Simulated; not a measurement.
# YSi$_{2}$Rh$_{2}$: what the fields show

Input

```
crystal:
  lattice:
    - [-1.9657294987, 1.9657294987, 4.8556410019]
    - [1.9657294987, -1.9657294987, 4.8556410019]
    - [1.9657294987, 1.9657294987, -4.8556410019]
  atoms:
    - { symbol: "Y", position: [0.0, 0.0, 0.0] }
    - { symbol: Si, position: [0.3791521067, 0.3791521067, 0.0] }
    - { symbol: Si, position: [0.6208478933, 0.6208478933, 0.0] }
    - { symbol: Rh, position: [0.75, 0.25, 0.5] }
    - { symbol: Rh, position: [0.25, 0.75, 0.5] }
basis:
  ecutwfc: 420
kpoints:
  mp_grid: { grid: [12, 12, 12] }
hamiltonian:
  xc: pbesol
scf:
  occupations: { method: gaussian, width: 0.1 }
output:
  forces: true
  stress: true
  eigenvalues: true
  write_density: true
  write_potential: true
  elf: true
  volumetric_format: npy
relax:
  adjacent_minimum: "off"
  f_tol: 0.01
  max_steps: 30
  cell: { stress_tol: 0.1, fix: [volume] }
```

Run with:

```sh
dft run input.yaml --threads 1 --pin off --max-ram 2560MiB --backend cpu --events-out ev --progress --plain --runs-dir out
```

Below, planes, directions and counts refer to the conventional cell (a = 3.93 Å, b = 3.93 Å, c = 9.71 Å, α = 90.00°, β = 90.00°, γ = 90.00°).

Space group I4/mmm; changed on purpose from its base cell (volume × 0.94, shape and atoms relaxed); computed pressure about 12 GPa in this cell; computed without spin polarisation.

The calculation used DFT PBEsol, scalar-relativistic, plane waves, PAW.

In a PAW calculation such maps are meaningful between the atoms, not at the nuclei.

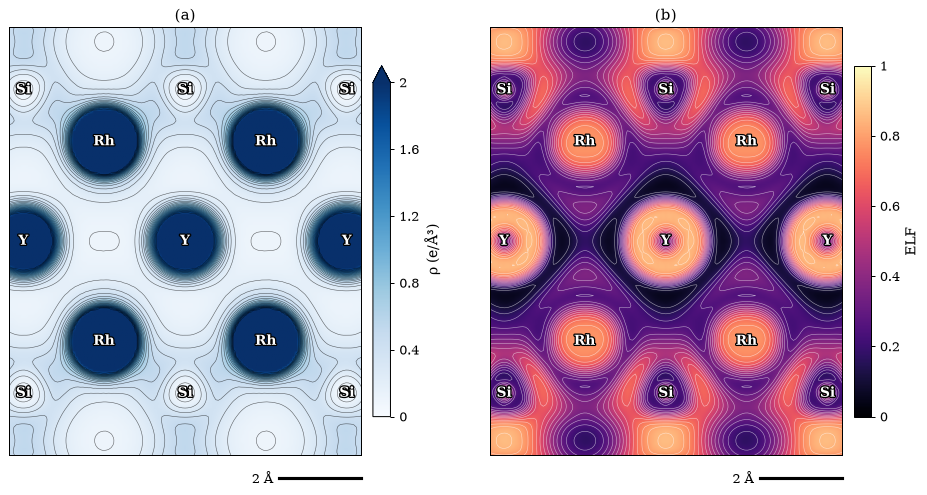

Figure 1. (a) valence pseudo-density; (b) electron localisation function on the (100) plane of the conventional cell.

Question: What do the fields say about this system?

Answer: The plane passes through Y, Si and Rh nuclei.
Si–Rh (2.34 Å): ρ is about 0.61 e/Å³ halfway; the ELF peaks at about 0.65 in the valence shell of Si, 0.8 Å from its nucleus, and is about 0.40 at the midpoint.
Y–Rh (3.12 Å): ρ is about 0.18 e/Å³ halfway; the ELF is about 0.20 at the midpoint (no localised pair shows between them).
Between the atoms the lowest density in this plane is 0.09 e/Å³.
The features right at Y and Rh lie inside the PAW spheres, where the map follows smoothed inner orbitals and isn't to be read closely.

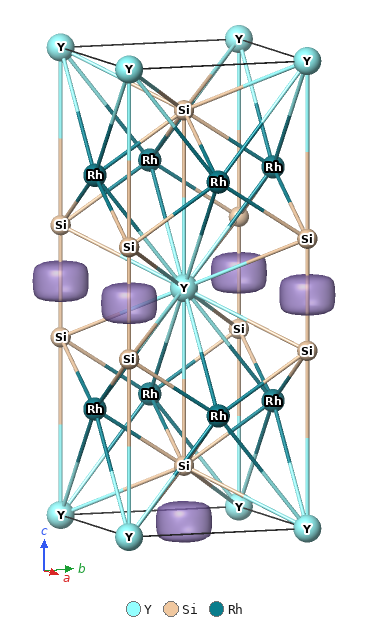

Figure 2. Isosurface of the electron localisation function at 0.75 (purple), seen slightly off an axis. Core shells and regions of very low density are left out. Sticks mark near contacts.

Question: Identify the bonds, lone pairs and shells in this picture.

Answer: The surface consists of two regions between bonded Si–Si atoms, counted in one cell of 10 atoms. Regions shared between cells count once. Profiles from the grid: Si–Si (2.33 Å): the ELF peaks at about 0.85 between the atoms.

Question: Does the calculation give a band gap?

Answer: It has no gap at the Fermi level in this calculation.

Cost: the PBEsol fixed-volume relaxation behind this (5 atoms in its input) took 2.5 min of wall time on one thread of Arm Neoverse V1, with a peak memory of 0.61 GiB. The host was shared with other jobs. The program was a development build.
